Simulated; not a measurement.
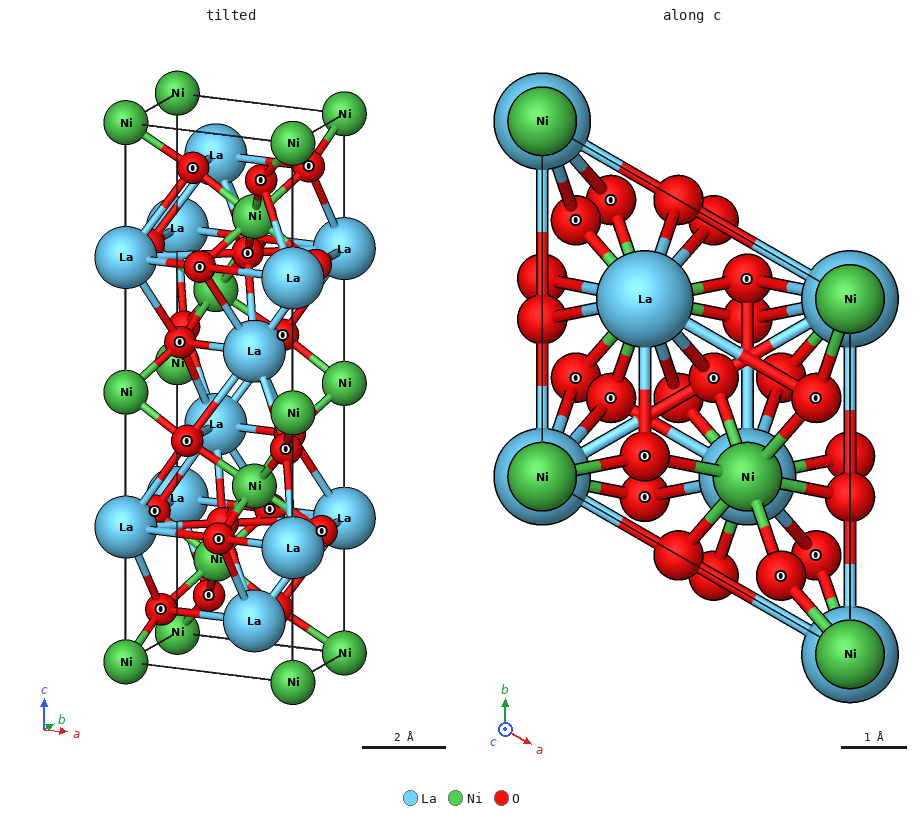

Shown here is a ball-and-stick view of the crystal, taken slightly off an axis and along the c axis. The wireframe shows the conventional unit cell.

LaNiO₃, space group R-3c (No. 167), a = 5.504 Å, b = 5.504 Å, c = 13.109 Å, α = 90.00°, β = 90.00°, γ = 120.00°. Its origin is a structure as deposited in the Crystallography Open Database. Earlier steps of the study may have refined or changed the cell and positions. An electronic-structure calculation with the program was run on it.

This one geometry was computed with an electronic-structure code (DFT, plane waves, PAW) at four levels of theory: PBEsol, PBE with spin-orbit coupling, r2SCAN and LDA.

### Which level gives the highest pressure at this volume, and what does that say about its equilibrium volume?

Highest: PBE with spin-orbit coupling (0.0 GPa), which points to the largest equilibrium volume. Lowest, with the smallest volume: LDA (-13.5 GPa). Levels within 0.5 GPa of each other can't be told apart.

### How does the band gap change with the level of theory?

All levels give a metal.

### Collect the results in a table.

| level | cutoff (eV) | k-mesh of the run's cell | gap (eV) | pressure (GPa) | absolute moment (μB/atom) |
| --- | --- | --- | --- | --- | --- |
| PBEsol | 420 | 6×6×6 | metal | -7.8 | 0.09 |
| PBE with spin-orbit coupling | 420 | 6×6×6 | metal | 0.0 | 0.09 |
| r2SCAN | 500 | 6×6×6 | metal | -2.9 | 0.24 |
| LDA | 420 | 6×6×6 | metal | -13.5 | 0.07 |

Gaps are taken on the k-mesh, the band path or extra points of each run.

Wall time of the runs with 10 atoms in the input: PBEsol single point, 10 s; LDA single point, 13 s; r2SCAN single point, 35 s; PBE single point with spin-orbit coupling, 2.1 min. They ran on 4 threads of Arm Neoverse V2. Launch command: `dft run input.yaml --threads 4 --pin off --max-ram 8192MiB --backend cpu --events-out ev --progress --plain --runs-dir out`. The times give a sense of scale, and aren't a controlled comparison. The hosts were shared, and the program was a development build.
